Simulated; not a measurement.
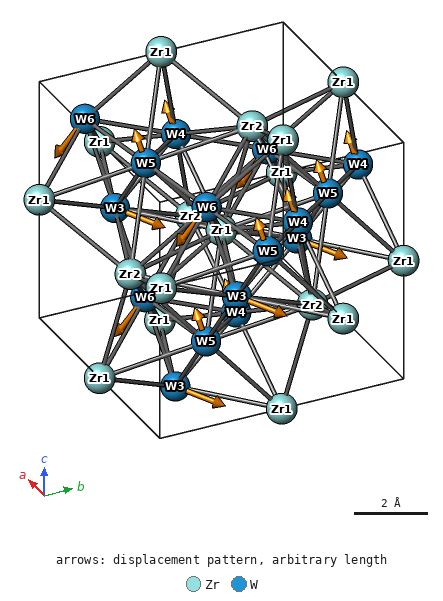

Phonons of a crystal of ZrW2 at 0.98 times its rest volume, space group Fd-3m (No. 227), at the zone centre. The optical levels lie at 134 (×3), 170 (×3), 176 (×2), 208 (×3), 214 (×3), 277 cm⁻¹. One mode is drawn. The orange arrows are the displacements of the atoms (eigenvector over the root of the mass), of arbitrary overall length and sign. A ball-and-stick model of the conventional cell (4 times the calculation's cell), seen from a free direction. Lengths and directions refer to the drawn axes.

Theory: DFT PBEsol, scalar-relativistic, plane waves, PAW. Set-up: plane-wave cutoff 420 eV; k-point mesh 8 × 8 × 8; occupations fermi dirac; smearing width 0.15 eV; no spin polarisation.

The frequencies depend somewhat on the k-mesh and the smearing.

**To which level does it belong?**

The level at 134 cm⁻¹. This is the T₂u mode (triply degenerate; one member of the set is drawn), the lowest optical level, silent by symmetry (neither infrared- nor Raman-active). The Zr atoms stay at rest; atoms of one kind move against one another, with no net shift of their sublattice.

The PBEsol phonon run behind this needed 1.8 min on 2 threads (processor not recorded). The program was a development build.
